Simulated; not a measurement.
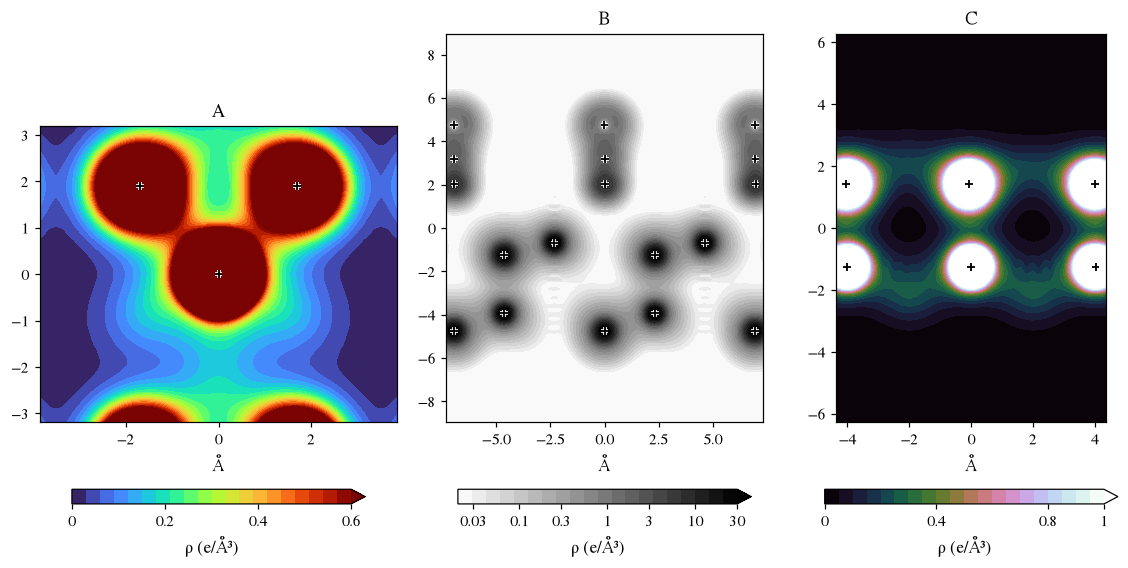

The valence charge density (pseudo) of 3 systems, each on a plane through atoms (crosses mark nuclei in the plane).

These are results of DFT PBE+D3(BJ), scalar-relativistic, plane waves, PAW, not measurements.

System 1: Ga4As4CSO (slab), the (110) plane of the calculation cell, a cut from vacuum to vacuum. 

System 2: WSe2, the (110) plane of the conventional cell. Space group P-6m2; a structure from a database of computed crystals, not necessarily the ambient phase.

```yaml
crystal:
  lattice:
    - [3.27901, 0.00000, 0.00000]
    - [-1.63951, 2.83971, 0.00000]
    - [0.00000, 0.00000, 7.00562]
  atoms:
    - { symbol: W, position: [0.00000, 0.00000, 0.00000] }
    - { symbol: Se, position: [0.33333, 0.66667, 0.24056] }
    - { symbol: Se, position: [0.33333, 0.66667, 0.75944] }
```

System 3: GaAs (slab), the (010) plane of the calculation cell, a cut from vacuum to vacuum. 

```cif
data_structure
_symmetry_space_group_name_H-M 'P 1'
_symmetry_Int_Tables_number 1
_cell_length_a 8.0267
_cell_length_b 8.0267
_cell_length_c 24.9450
_cell_angle_alpha 90.000
_cell_angle_beta 90.000
_cell_angle_gamma 120.000
_cell_volume 1391.84
loop_
_atom_site_label
_atom_site_type_symbol
_atom_site_fract_x
_atom_site_fract_y
_atom_site_fract_z
_atom_site_occupancy
As1 As 0.50000 0.00000 0.32071 1
As2 As 0.50000 0.50000 0.32071 1
As3 As 0.00000 0.00000 0.32071 1
As4 As 0.00000 0.50000 0.32071 1
Ga1 Ga 0.16667 0.83333 0.35355 1
Ga2 Ga 0.16667 0.33333 0.35355 1
Ga3 Ga 0.66667 0.83333 0.35355 1
Ga4 Ga 0.66667 0.33333 0.35355 1
As5 As 0.66018 0.83982 0.46095 1
As6 As 0.66443 0.33557 0.46089 1
As7 As 0.16443 0.83557 0.46089 1
As8 As 0.16018 0.33982 0.46095 1
Ga5 Ga 0.32952 0.67048 0.48700 1
Ga6 Ga 0.32811 0.17189 0.47970 1
Ga7 Ga 0.82811 0.67189 0.47970 1
Ga8 Ga 0.82952 0.17048 0.48700 1
```

> Which map belongs to which system?

Panel A is system 2, WSe2: the plane holds W and Se. W–Se (2.53 Å): ρ is about 0.55 e/Å³ halfway. Panel B is system 1, Ga4As4CSO: the plane holds As, Ga, O, C and S. C–O (1.17 Å): the density is about 3.7 e/Å³ at the midpoint. Panel C is system 3, GaAs: the plane holds Ga and As. Ga–As (2.68 Å): ρ is about 0.33 e/Å³ halfway, with its minimum of 0.26 e/Å³ about 1.2 Å from Ga.

Wall time of the runs: PBE+D3(BJ) single point (16 atoms), 7.5 s on 4 threads of Intel Xeon Platinum 8488C (Sapphire Rapids); PBE+D3(BJ) cell relaxation (3 atoms), 36 s on 2 threads of Intel Xeon Platinum 8259CL (Skylake/Cascade Lake); PBE+D3(BJ) relaxation (22 atoms), 75 s on 4 threads of Intel Xeon Platinum 8488C (Sapphire Rapids). Launch command of the longest: `dft run input.yaml --threads 4 --pin off --max-ram 10240MiB --backend cpu --events-out ev --progress --plain --runs-dir out`. The times give a sense of scale, and aren't a controlled comparison. The hosts were shared with other jobs. The program was a development build.
